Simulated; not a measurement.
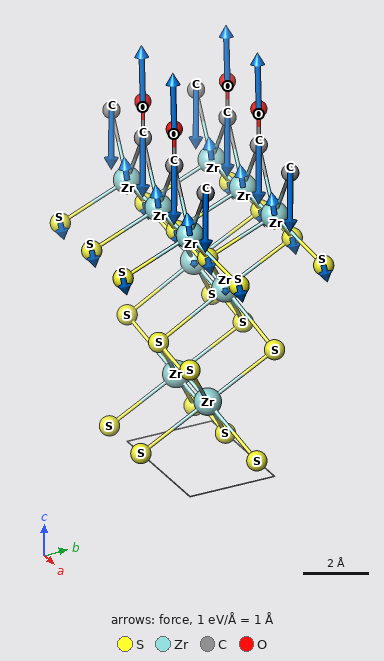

Starting geometry of a slab of composition Zr3CS3O (cut from the Fm-3m phase) with the computed forces as blue arrows. The picture is a ball-and-stick view of the 2 × 1 repeat of the cell, outlined in the plane, without the vacuum, seen slightly off an axis.

Case: CO put at a bridge Zr-Zr site. The slab is the (1 1 1) face of ZrS with CO on it. 3 atoms are held fixed.

These are results of an electronic-structure code, DFT PBE, scalar-relativistic, plane waves, PAW, not measurements. Set-up: plane-wave cutoff 420 eV; k-point mesh 9 × 9 × 1; occupations gaussian; smearing width 0.1 eV; no spin polarisation; dipole correction; atoms relaxed in a fixed cell; force threshold 0.03 eV/Å; at most 70 steps.

Q: Is this structure relaxed? If not, where do the atoms go?

A: It isn't relaxed: the largest force vector, on the C atom, is 1.91 eV/Å. The final displacements have little in common with the starting forces (cosine between the two patterns 0.09). After 22 accepted moves (25 points after the start) the energy has fallen by 0.838 eV per cell of the calculation. Largest force component: 1.9 eV/Å at the start, 0.023 eV/Å at the end. The line search rejected the trial steps at points 2, 4, 22 of the run, counted from 0. The largest move is that of the O atom, 1.63 Å at 73° to the normal (−c side). By element the largest moves are O 1.63 Å, Zr 0.92 Å, C 0.77 Å, S 0.04 Å. The cell stays as it was. Some distances before and after: O–Zr 4.340 → 2.058 Å, C–Zr 3.663 → 2.226 Å, Zr–Zr 3.441 → 4.403 Å, S–Zr 2.462 → 3.274 Å. New bonds form, among them: C–Zr (3.66 → 2.23 Å), O–Zr (4.34 → 2.06 Å). Bond angles that change, for instance: S–Zr–C 110.2° → 79.1°, S–Zr–S 97.3° → 73.5°, Zr–S–Zr 97.3° → 73.5°.

Limits of the set-up: the periodic images lie only 3.7 Å apart, so the values are limited by the cell's size.

Time and hardware: the PBE relaxation behind this (8 atoms in its input) took 8 min (wall time) on 2 threads of Arm Neoverse V2, with a peak memory of 0.69 GiB. Launch command: `dft run input.yaml --threads 2 --pin off --max-ram 5120MiB --backend cpu --events-out ev --progress --plain --runs-dir out`. The host was shared, and the program was a development build.
